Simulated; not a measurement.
## Geometry relaxation of Ta (part 2 of 2)

Continued. System: Ta (slab, 16 atoms in the cell). Method: DFT PBE+D3(BJ), scalar-relativistic, plane waves, PAW, no spin polarisation; cutoff 420 eV, 6×6×1 k-mesh, Gaussian smearing of 0.1 eV. The structure derives from an entry of the Crystallography Open Database. The input holds or restrains some coordinates. It belongs to a series of runs on one base structure; here: clean slab, lower half held.

Geometry of the input (Å; fractional positions):
```
5.9137  0.0000  0.0000
-2.9568  5.1214  0.0000
0.0000  0.0000  24.2427
Ta 0.3333  0.1667  0.3506
Ta 0.3333  0.6667  0.3506
Ta 0.8333  0.1667  0.3506
Ta 0.8333  0.6667  0.3506
Ta 0.6667  0.3333  0.4502
Ta 0.6667  0.8333  0.4502
Ta 0.1667  0.3333  0.4502
Ta 0.1667  0.8333  0.4502
Ta -0.0000  0.5000  0.5498
Ta 0.0000  0.0000  0.5498
Ta 0.5000  0.5000  0.5498
Ta 0.5000  0.0000  0.5498
Ta 0.3333  0.6667  0.6494
Ta 0.3333  0.1667  0.6494
Ta 0.8333  0.6667  0.6494
Ta 0.8333  0.1667  0.6494
```

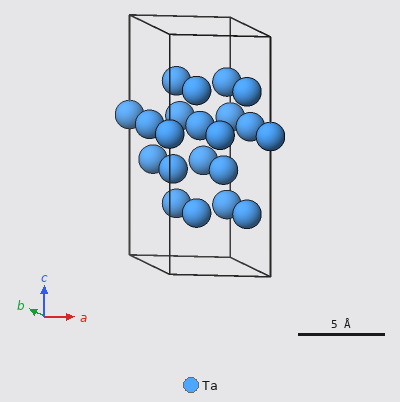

The geometry at step 2 of the log (spheres-only view of the cell of the calculation, with the vacuum cut short, seen slightly off an axis).

### Log, continued
```
SCF iter   1: F=—  HF=-158910.770707 eV  |F-HF|=—  |Δ(HF+E_count)|=         —  Δρ=2.15e-3  dr2=5.67e-1  ethr=2.27e-3  p=-0.005 e·Å  D=-1.18e-3 V/Å  ΔV_dip=0.03 eV  dr2_dipole=2.01e-1  V_vac-E_F(+/−)=4.69/4.66 eV  ⟨swp⟩=2.7  Hψ=1224  notcnv=0  defer=44
efield: sawtooth ramp at fractional position 0.9800 (handed on by an earlier solve), width 0.0400; the density the first Hamiltonian is built on has a dipole p = -0.005 e·Å; the dipole correction subtracts the counter field D = -1.18e-3 V/Å, which shifts the + side's vacuum level by +0.03 eV against the − side's; the planar-averaged density in the ramp window peaks in size at 7.1e-6 e/Å³
preconditioner: auto → LDOS  [metal: Δε(μ)=0.013 eV  Ē_g=3.308 eV  σ=0.100 eV  W_gap=0.07  n_scr=136 (ndim 8)  ℏωp=12.3 eV  f_vac=0.525  D(μ)=29.66/eV (n_scr^D=266)  β→1.0]
SCF iter   2: F=—  HF=-158910.765561 eV  |F-HF|=—  |Δ(HF+E_count)|=   5.15e-3  Δρ=7.48e-4  dr2=1.57e-2  ethr=2.72e-4  p=0.008 e·Å  D=1.86e-3 V/Å  ΔV_dip=-0.05 eV  dr2_dipole=2.41e-3  V_vac-E_F(+/−)=4.62/4.66 eV  ⟨swp⟩=1.4  Hψ=1014  notcnv=0  defer=57
SCF iter   3: F=—  HF=-158910.763861 eV  |F-HF|=—  |Δ(HF+E_count)|=   1.70e-3  Δρ=3.13e-4  dr2=6.35e-3  ethr=7.55e-6  p=-0.001 e·Å  D=-1.67e-4 V/Å  ΔV_dip=0.00 eV  dr2_dipole=1.70e-3  V_vac-E_F(+/−)=4.66/4.66 eV  ⟨swp⟩=3.0  Hψ=1437  notcnv=0  defer=57
SCF iter   4: F=—  HF=-158910.763553 eV  |F-HF|=—  |Δ(HF+E_count)|=   3.08e-4  Δρ=9.69e-5  dr2=6.92e-4  ethr=3.06e-6  p=-0.001 e·Å  D=-1.35e-4 V/Å  ΔV_dip=0.00 eV  dr2_dipole=1.36e-4  V_vac-E_F(+/−)=4.66/4.66 eV  ⟨swp⟩=2.4  Hψ=1143  notcnv=0  defer=57
SCF iter   5: F=—  HF=-158910.763544 eV  |F-HF|=—  |Δ(HF+E_count)|=   8.91e-6  Δρ=3.18e-5  dr2=7.17e-5  ethr=3.33e-7  p=-0.001 e·Å  D=-2.78e-4 V/Å  ΔV_dip=0.01 eV  dr2_dipole=2.66e-5  V_vac-E_F(+/−)=4.66/4.66 eV  ⟨swp⟩=1.7  Hψ=979  notcnv=0  defer=57
SCF iter   6: F=—  HF=-158910.763672 eV  |F-HF|=—  |Δ(HF+E_count)|=   1.28e-4  Δρ=8.97e-6  dr2=4.41e-6  ethr=3.45e-8  p=-0.002 e·Å  D=-3.90e-4 V/Å  ΔV_dip=0.01 eV  dr2_dipole=1.30e-6  V_vac-E_F(+/−)=4.67/4.66 eV  ⟨swp⟩=1.7  Hψ=988  notcnv=0  defer=57
SCF iter   7: F=—  HF=-158910.763673 eV  |F-HF|=—  |Δ(HF+E_count)|=   4.96e-7  Δρ=3.03e-6  dr2=2.16e-7  ethr=2.12e-9  p=-0.002 e·Å  D=-4.47e-4 V/Å  ΔV_dip=0.01 eV  dr2_dipole=2.70e-8  V_vac-E_F(+/−)=4.67/4.66 eV  ⟨swp⟩=2.0  Hψ=1075  notcnv=0  defer=57
SCF iter   8: F=-158910.763673 eV  HF=-158910.763673 eV  |F-HF|=6.61e-9  |Δ(HF+E_count)|=   1.28e-7  Δρ=8.74e-7  dr2=1.55e-8  ethr=4.81e-11  p=-0.002 e·Å  D=-4.54e-4 V/Å  ΔV_dip=0.01 eV  dr2_dipole=2.54e-9  V_vac-E_F(+/−)=4.67/4.66 eV  ⟨swp⟩=21.1  Hψ=7923  notcnv=0
SCF 3 converged in 8 iterations: F = -158910.763673 eV  dr2 = 1.55e-8
relax step   3: F+E_penalty+E_count = -158910.76367281 eV  Δ(F+E_penalty+E_count) = -2.234e-3 eV  max|allowed force component| = 1.117e-3 eV/Å  Δτ_max = 0.0203 Å  (8 SCF iters, accepted)
SCF converged after 8 iterations
Free energy (F): -158910.763673 eV
Harris-Foulkes:  -158910.763673 eV  (|F-HF|=6.61e-9)
Internal energy: -158910.617434 eV  (E = F + TS)
E sigma→0 (E₀):  -158910.690553 eV
Entropy (-TS):   -0.146239 eV (-9.140 meV/atom)
Fermi energy:    4.796430 eV
Dipole field:    D = -0.000490 V/Å  (p = -0.001988 e·Å, saw-weighted, corrected)
Work function:   Φ+ = 4.6681 eV   Φ− = 4.6563 eV
Levels:          The Fermi level and band energies are counted from a zero that moves with the ramp; work functions are not
--- Per-component energies (eV) ---
  E_band       = -4620.882832
  E_kinetic    = 5824.755664
  E_local      = -202197.452357  (includes V_loc(G=0)·N_el)
  E_nonlocal   = 231.181755
  E_hartree    = 98280.459411
  E_xc         = -3478.538415
  E_vxc        = -3242.046711  (∫ρ·V_xc dr)
  E_paw        = -134340.154257  (= ΣΔE_a)
  E_vpaw       = -1798.277177  (= ΣTr[D̂ρ^β])
  E_aug_tail   = 0.002540  (compensation charges beyond the density's cutoff)
  E_efield     = 0.000000  (sawtooth field / dipole correction)
  E_vefield    = 0.000712  (∫n·V_field dr)
  E_ewald      = 76776.697587
  E_disp       = -7.569362  (pairwise vdW)
  E_smearing   = -0.146239  (= −TS)
  E_closure    = 0.000000  (closes the sum)
  Σ components = -158910.763673   (vs F -158910.763673, Δ=0.00e0)
--- Forces (eV/Å), atoms counted from 1 ---
  atom   1  Ta     0.00000000    -0.00000000    -0.07297065
  atom   2  Ta     0.00000000    -0.00000000    -0.07297065
  atom   3  Ta    -0.00000000    -0.00000000    -0.07297065
  atom   4  Ta    -0.00000000    -0.00000000    -0.07297065
  atom   5  Ta     0.00000000    -0.00000000     0.07199715
  atom   6  Ta    -0.00000000    -0.00000000     0.07199715
  atom   7  Ta    -0.00000000    -0.00000000     0.07199715
  atom   8  Ta    -0.00000000    -0.00000000     0.07199715
  atom   9  Ta     0.00000000     0.00000000     0.00111744
  atom  10  Ta     0.00000000     0.00000000     0.00111744
  atom  11  Ta    -0.00000000     0.00000000     0.00111744
  atom  12  Ta    -0.00000000     0.00000000     0.00111744
  atom  13  Ta     0.00000000     0.00000000    -0.00014340
  atom  14  Ta     0.00000000     0.00000000    -0.00014340
  atom  15  Ta    -0.00000000     0.00000000    -0.00014340
  atom  16  Ta    -0.00000000     0.00000000    -0.00014340
  max |Σ_I F_I| component: 2.19e-6 eV/Å
--- Band table (eV; the first three rows and the last of 7) ---
  k-point 0: bands = ["-62.9164", "-62.9124", "-62.8468", "-62.8468", "-62.8468", "-62.8426", "-62.8426", "-62.8426", "-62.8084", "-62.7617", "-62.7310", "-62.7310", "-62.7310", "-62.7152", "-62.7152", "-62.7152", "-29.8876", "-29.8876", "-29.8876", "-29.8612", "-29.8208", "-29.8208", "-29.8208", "-29.8010", "-29.8010", "-29.8010", "-29.7571", "-29.7571", "-29.7571", "-29.6747", "-29.4157", "-29.4157", "-29.4157", "-29.3561", "-29.3561", "-29.3561", "-29.3196", "-29.2213", "-29.2213", "-29.2213", "-29.1996", "-29.1996", "-29.1996", "-29.1592", "-29.1592", "-29.1592", "-29.0771", "-29.0771", "-29.0771", "-29.0499", "-29.0499", "-29.0499", "-28.9949", "-28.9949", "-28.9949", "-28.9634", "-28.9634", "-28.9598", "-28.9473", "-28.9473", "-28.8909", "-28.8909", "-28.8355", "-28.8355", "-3.0311", "-1.8652", "-0.6258", "-0.0689", "0.4185", "0.4185", "0.4185", "0.5153", "0.5153", "0.5153", "1.2524", "1.2524", "1.2524", "1.2990", "1.2990", "1.2990", "1.5537", "1.5537", "1.5537", "2.3873", "2.3873", "2.3873", "3.4562", "3.4562", "3.4562", "4.0756", "4.2410", "4.4629", "4.4629", "4.4629", "4.7274", "4.8174", "4.8227", "4.8227", "4.8227", "5.0833", "5.0833", "5.2581", "5.2581", "5.2581", "5.3264", "5.3350", "5.3350", "5.3350", "5.3615", "5.3615", "5.4992", "5.4992", "5.6904", "5.6904", "6.2853", "6.2853", "6.2853", "6.4658", "6.4658", "6.4658", "6.5655", "6.5655", "6.5655", "8.1104", "8.1104"]
  k-point 1: bands = ["-62.9118", "-62.9077", "-62.8515", "-62.8473", "-62.8468", "-62.8468", "-62.8426", "-62.8426", "-62.8036", "-62.7582", "-62.7371", "-62.7310", "-62.7310", "-62.7174", "-62.7151", "-62.7151", "-29.8574", "-29.8574", "-29.8417", "-29.8364", "-29.7936", "-29.7936", "-29.7839", "-29.7717", "-29.7717", "-29.7499", "-29.7299", "-29.7299", "-29.7081", "-29.6661", "-29.4501", "-29.4254", "-29.4254", "-29.3601", "-29.3588", "-29.3588", "-29.3266", "-29.2385", "-29.2385", "-29.2278", "-29.2278", "-29.2056", "-29.1846", "-29.1636", "-29.1636", "-29.1455", "-29.1270", "-29.1270", "-29.0648", "-29.0362", "-29.0362", "-29.0357", "-29.0270", "-29.0231", "-29.0231", "-29.0063", "-28.9839", "-28.9829", "-28.9803", "-28.9620", "-28.9163", "-28.9035", "-28.8898", "-28.8456", "-2.7834", "-1.6242", "-0.3716", "0.1942", "0.3080", "0.5562", "0.5890", "0.5890", "0.6963", "0.6963", "1.1178", "1.3806", "1.3806", "1.5270", "1.6073", "1.6073", "1.6977", "1.7199", "1.7199", "2.4945", "2.5031", "2.5031", "3.4117", "3.4117", "3.4659", "3.9327", "4.1309", "4.4605", "4.5382", "4.5382", "4.5746", "4.5888", "4.5888", "4.6458", "4.6733", "4.8482", "4.9521", "4.9521", "5.0885", "5.2091", "5.2091", "5.2376", "5.2822", "5.3044", "5.3074", "5.4195", "5.5236", "5.6289", "5.7165", "5.7538", "5.8985", "5.8985", "5.9108", "6.1525", "6.1525", "6.1724", "6.5174", "6.5621", "6.5621", "7.6328", "7.6867"]
  k-point 2: bands = ["-62.8991", "-62.8951", "-62.8643", "-62.8602", "-62.8468", "-62.8468", "-62.8426", "-62.8426", "-62.7904", "-62.7524", "-62.7488", "-62.7311", "-62.7311", "-62.7248", "-62.7151", "-62.7151", "-29.7879", "-29.7814", "-29.7814", "-29.7295", "-29.7295", "-29.7191", "-29.7004", "-29.7004", "-29.6951", "-29.6675", "-29.6675", "-29.6461", "-29.6222", "-29.5909", "-29.4718", "-29.4599", "-29.4599", "-29.3777", "-29.3777", "-29.3659", "-29.3508", "-29.2923", "-29.2923", "-29.2656", "-29.2656", "-29.2096", "-29.2096", "-29.1843", "-29.1786", "-29.1708", "-29.1708", "-29.1457", "-29.1430", "-29.1110", "-29.1077", "-29.1028", "-29.1028", "-29.0310", "-29.0253", "-29.0235", "-29.0212", "-29.0212", "-29.0028", "-29.0019", "-28.9540", "-28.9403", "-28.9380", "-28.8738", "-2.0928", "-0.9717", "-0.2021", "0.2994", "0.4324", "0.8961", "1.0125", "1.0125", "1.1315", "1.1445", "1.1445", "1.7248", "1.7248", "1.8023", "2.1027", "2.1704", "2.1704", "2.3331", "2.3331", "2.7985", "2.8732", "2.8732", "3.1995", "3.1995", "3.4181", "3.5067", "3.8377", "3.8710", "4.0257", "4.0257", "4.1582", "4.2396", "4.2810", "4.2810", "4.5118", "4.6311", "4.6821", "4.6821", "4.7484", "4.8583", "4.9087", "4.9087", "4.9944", "5.1016", "5.1863", "5.1863", "5.2331", "5.2869", "5.3752", "5.3752", "5.6498", "5.7497", "5.8576", "5.9358", "6.3234", "6.3916", "6.3916", "6.5376", "6.6307", "7.0811", "7.2695"]
  k-point 6: bands = ["-62.8730", "-62.8730", "-62.8730", "-62.8689", "-62.8689", "-62.8689", "-62.8381", "-62.8338", "-62.7623", "-62.7623", "-62.7623", "-62.7305", "-62.7305", "-62.7305", "-62.7153", "-62.7152", "-29.6802", "-29.6802", "-29.6802", "-29.6559", "-29.6446", "-29.6446", "-29.6446", "-29.6415", "-29.6410", "-29.5609", "-29.5607", "-29.5589", "-29.5296", "-29.5296", "-29.5296", "-29.4490", "-29.4490", "-29.4490", "-29.4435", "-29.4414", "-29.3961", "-29.3961", "-29.3961", "-29.3240", "-29.3240", "-29.3240", "-29.3113", "-29.2453", "-29.1638", "-29.1638", "-29.1638", "-29.1151", "-29.1151", "-29.1151", "-29.1122", "-29.1122", "-29.1122", "-29.0968", "-29.0953", "-29.0437", "-29.0437", "-29.0437", "-29.0233", "-29.0233", "-29.0233", "-28.9499", "-28.9499", "-28.9499", "-0.5453", "-0.5453", "-0.5453", "0.3560", "0.3560", "0.3560", "1.5108", "1.5108", "1.5108", "2.1606", "2.1646", "2.2622", "2.3561", "2.3561", "2.3561", "2.5665", "2.5795", "2.9604", "2.9604", "2.9604", "2.9961", "2.9961", "2.9961", "3.0199", "3.1550", "3.1970", "3.1970", "3.1970", "3.4885", "3.4885", "3.4885", "3.8289", "3.8289", "3.8289", "3.9455", "3.9455", "3.9455", "4.1596", "4.1632", "4.5480", "4.5480", "4.5480", "4.5916", "4.5917", "4.6650", "4.6675", "5.6061", "5.6061", "5.6061", "5.7909", "5.7909", "5.7909", "6.2511", "6.2511", "6.2511", "6.3316", "6.3316", "6.3316", "6.9148", "7.2333", "7.2634"]
--- Relaxed structure (3 steps of the walk, 2 accepted, 0 SCFs on fresh bases) ---
  F+E_penalty+E_count = -158910.76367281 eV   max|allowed force component| = 1.117e-3 eV/Å
  atoms:
    - { symbol: Ta, position: [0.33333333333333337, 0.16666666666666666, 0.35062029210000006] }
    - { symbol: Ta, position: [0.33333333333333337, 0.6666666666666666, 0.35062029210000006] }
    - { symbol: Ta, position: [0.8333333333333335, 0.16666666666666666, 0.35062029210000006] }
    - { symbol: Ta, position: [0.8333333333333335, 0.6666666666666666, 0.35062029210000006] }
    - { symbol: Ta, position: [0.6666666666666667, 0.33333333333333337, 0.4502067640000001] }
    - { symbol: Ta, position: [0.6666666666666667, 0.8333333333333333, 0.4502067640000001] }
    - { symbol: Ta, position: [0.16666666666666666, 0.33333333333333337, 0.4502067640000001] }
    - { symbol: Ta, position: [0.16666666666666657, 0.8333333333333333, 0.4502067640000001] }
    - { symbol: Ta, position: [-5.551115123125783e-17, 0.5, 0.5501073507294196] }
    - { symbol: Ta, position: [5.809924758959612e-18, 1.046336720167841e-17, 0.5501073507294196] }
    - { symbol: Ta, position: [0.5, 0.5, 0.5501073507294196] }
    - { symbol: Ta, position: [0.5000000000000001, 1.046336720167841e-17, 0.5501073507294196] }
    - { symbol: Ta, position: [0.33333333333333337, 0.6666666666666666, 0.6502162830127027] }
    - { symbol: Ta, position: [0.33333333333333337, 0.16666666666666666, 0.6502162830127027] }
    - { symbol: Ta, position: [0.8333333333333335, 0.6666666666666666, 0.6502162830127027] }
    - { symbol: Ta, position: [0.8333333333333335, 0.16666666666666666, 0.6502162830127027] }
```

### Trajectory as extended XYZ (Å, eV, eV/Å), 3 frames, from step=1 to step=3
```
16
Lattice="5.9137 0.0000 0.0000 -2.9568 5.1214 0.0000 0.0000 0.0000 24.2427" Properties=species:S:1:pos:R:3:forces:R:3 step=1 energy=-158910.76144
Ta    1.4784    0.8536    8.5000    0.0000   0.0000  -0.0633
Ta    0.0000    3.4143    8.5000    0.0000   0.0000  -0.0633
Ta    4.4353    0.8536    8.5000    0.0000   0.0000  -0.0633
Ta    2.9568    3.4143    8.5000    0.0000   0.0000  -0.0633
Ta    2.9568    1.7071   10.9142    0.0000   0.0000   0.0222
Ta    1.4784    4.2678   10.9142    0.0000   0.0000   0.0222
Ta    0.0000    1.7071   10.9142    0.0000   0.0000   0.0222
Ta   -1.4784    4.2678   10.9142    0.0000   0.0000   0.0222
Ta   -1.4784    2.5607   13.3285    0.0000   0.0000  -0.0221
Ta    0.0000    0.0000   13.3285    0.0000   0.0000  -0.0221
Ta    1.4784    2.5607   13.3285    0.0000   0.0000  -0.0221
Ta    2.9568    0.0000   13.3285    0.0000   0.0000  -0.0221
Ta    0.0000    3.4143   15.7427    0.0000   0.0000   0.0633
Ta    1.4784    0.8536   15.7427    0.0000   0.0000   0.0633
Ta    2.9568    3.4143   15.7427    0.0000   0.0000   0.0633
Ta    4.4353    0.8536   15.7427    0.0000   0.0000   0.0633
16
Lattice="5.9137 0.0000 0.0000 -2.9568 5.1214 0.0000 0.0000 0.0000 24.2427" Properties=species:S:1:pos:R:3:forces:R:3 step=2 energy=-158910.75642 accepted=F
Ta    1.4784    0.8536    8.5000    0.0000   0.0000  -0.0926
Ta    0.0000    3.4143    8.5000    0.0000   0.0000  -0.0926
Ta    4.4353    0.8536    8.5000    0.0000   0.0000  -0.0926
Ta    2.9568    3.4143    8.5000    0.0000   0.0000  -0.0926
Ta    2.9568    1.7071   10.9142    0.0000   0.0000   0.1834
Ta    1.4784    4.2678   10.9142    0.0000   0.0000   0.1834
Ta    0.0000    1.7071   10.9142    0.0000   0.0000   0.1834
Ta   -1.4784    4.2678   10.9142    0.0000   0.0000   0.1834
Ta   -1.4784    2.5607   13.3537    0.0000   0.0000   0.0077
Ta    0.0000    0.0000   13.3537    0.0000   0.0000   0.0077
Ta    1.4784    2.5607   13.3537    0.0000   0.0000   0.0077
Ta    2.9568    0.0000   13.3537    0.0000   0.0000   0.0077
Ta    0.0000    3.4143   15.8011    0.0000   0.0000  -0.0985
Ta    1.4784    0.8536   15.8011    0.0000   0.0000  -0.0985
Ta    2.9568    3.4143   15.8011    0.0000   0.0000  -0.0985
Ta    4.4353    0.8536   15.8011    0.0000   0.0000  -0.0985
16
Lattice="5.9137 0.0000 0.0000 -2.9568 5.1214 0.0000 0.0000 0.0000 24.2427" Properties=species:S:1:pos:R:3:forces:R:3 step=3 energy=-158910.76367
Ta    1.4784    0.8536    8.5000    0.0000   0.0000  -0.0730
Ta    0.0000    3.4143    8.5000    0.0000   0.0000  -0.0730
Ta    4.4353    0.8536    8.5000    0.0000   0.0000  -0.0730
Ta    2.9568    3.4143    8.5000    0.0000   0.0000  -0.0730
Ta    2.9568    1.7071   10.9142    0.0000   0.0000   0.0720
Ta    1.4784    4.2678   10.9142    0.0000   0.0000   0.0720
Ta    0.0000    1.7071   10.9142    0.0000   0.0000   0.0720
Ta   -1.4784    4.2678   10.9142    0.0000   0.0000   0.0720
Ta   -1.4784    2.5607   13.3361    0.0000   0.0000   0.0011
Ta    0.0000    0.0000   13.3361    0.0000   0.0000   0.0011
Ta    1.4784    2.5607   13.3361    0.0000   0.0000   0.0011
Ta    2.9568    0.0000   13.3361    0.0000   0.0000   0.0011
Ta    0.0000    3.4143   15.7630    0.0000   0.0000  -0.0001
Ta    1.4784    0.8536   15.7630    0.0000   0.0000  -0.0001
Ta    2.9568    3.4143   15.7630    0.0000   0.0000  -0.0001
Ta    4.4353    0.8536   15.7630    0.0000   0.0000  -0.0001
```

### Summary

| quantity | value |
| --- | --- |
| outcome | converged under the restraints of the input |
| electrons treated | 208 |
| free energy | −158910.7637 eV |
| work function, top face | 4.67 eV |
| work function, bottom face | 4.66 eV |
| Fermi energy | 4.796 eV |
| gap on the k-point mesh | none (metallic) |
| final volume | 734.22 Å³ |
| work function (upper face) | 4.67 eV |
| largest force (length of the vector) at the end, held atoms and coordinates included | 0.073 eV/Å |
| hardware | 2 threads of Arm Neoverse V2, 24 GiB of memory available, shared host |
| wall time | 2.3 min (CPU time 4.5 min) |
| peak memory | 1.4 GiB |

### Notes

Spin–orbit coupling is left out, which matters for Ta.
